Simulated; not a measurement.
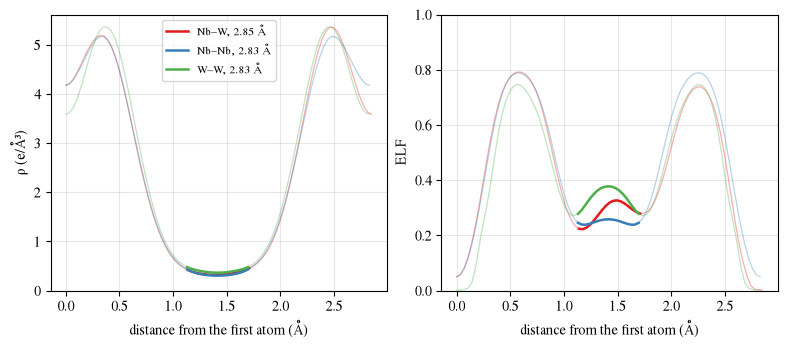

NbW. Valence charge density (pseudo) and electron localisation function along straight lines between neighbouring atoms. Thin, pale parts lie inside the atomic spheres.

Space group Cmmm; a structure from a database of computed crystals, not necessarily the ambient phase; computed pressure about −11 GPa in this cell.

Level of theory: Kohn-Sham DFT of a periodic cell, r2SCAN, built-in PAW.

Core electrons are frozen (PAW), and the valence fields are smoothed inside the atomic spheres.

Question: What can be read from the curves?

Answer: Nb–W (2.85 Å): ρ is about 0.32 e/Å³ halfway; the ELF is about 0.30 at the midpoint.
Nb–Nb (2.83 Å): ρ is about 0.3 e/Å³ halfway; the ELF is about 0.25 at the midpoint: no localised pair shows between them.
W–W (2.83 Å): ρ is about 0.36 e/Å³ halfway; the ELF is about 0.40 at the midpoint.

Run time: a run of the r2SCAN single point behind this (2 atoms in its input) needed 8.4 s of wall time on one thread of Intel Xeon at 2.3 GHz, with a peak memory of 0.52 GiB. The host was shared, and the program was a development build.
